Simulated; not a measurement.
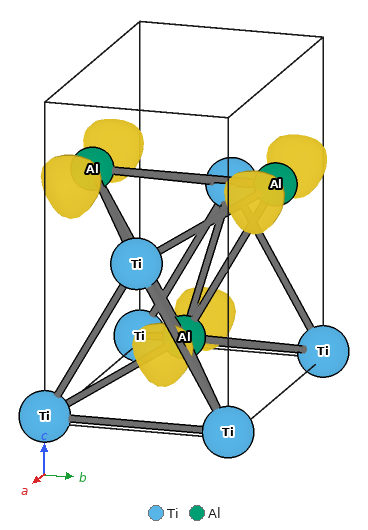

The picture shows: TiAl. Isosurface of the ELF at 0.75 (yellow), seen slightly off an axis. Core shells and regions of very low density are left out. Sticks mark near contacts.

Space group Amm2; a structure from a database of computed crystals, not necessarily the ambient phase; changed on purpose from its base cell (atom 1 (Ti) moved by (+0.000, -0.100) A along x and y); computed pressure about −3 GPa in this cell; computed without spin polarisation.

The calculation used DFT PBEsol, scalar-relativistic, plane waves, PAW.

Core electrons are frozen (PAW), and the valence fields are smoothed inside the atomic spheres.

Input file:

```
crystal:
  lattice:
    - [2.8672622327, 0.0, 0.0]
    - [-1.4336311163, 2.4831219328, 0.0]
    - [0.0, 0.0, 4.678083]
  atoms:
    - { symbol: Ti, position: [-0.0201359423, -0.0402718846, 0.0] }
    - { symbol: Al, position: [0.3333333333, 0.6666666667, 0.5] }
basis:
  ecutwfc: 420
kpoints:
  mp_grid: { grid: [18, 18, 10] }
hamiltonian:
  xc: pbesol
scf:
  occupations: { method: gaussian, width: 0.15 }
output:
  forces: true
  stress: true
  eigenvalues: true
  write_density: true
  write_potential: true
  elf: true
  volumetric_format: npy
```

Command:

```sh
dft run input.yaml --threads 1 --pin off --max-ram 2560MiB --backend cpu --events-out ev --progress --plain --runs-dir out
```

Below, planes, directions and counts refer to the conventional cell (a = 4.68 Å, b = 2.87 Å, c = 4.97 Å, α = 90.00°, β = 90.00°, γ = 90.00°).

### Where are the electrons localised?

The surface consists of four pockets between the atoms, centred on no nucleus (multi-centre or interstitial), counted in one cell of 4 atoms. Any copies at cell faces, edges or corners count once.

Values along the shortest contacts:
Ti–Al (2.84 Å): the ELF is about 0.40 at the midpoint. Al–Al (2.87 Å): the ELF is about 0.55 at the midpoint.

### Metal or insulator at this level of theory?

It has no gap at the Fermi level in this calculation.

The PBEsol single point behind this (2 atoms in its input) took 20 s on one thread of AMD EPYC 7R43 (Zen 3), with a peak memory of 0.59 GiB. The host was shared with other jobs. The program was a development build.
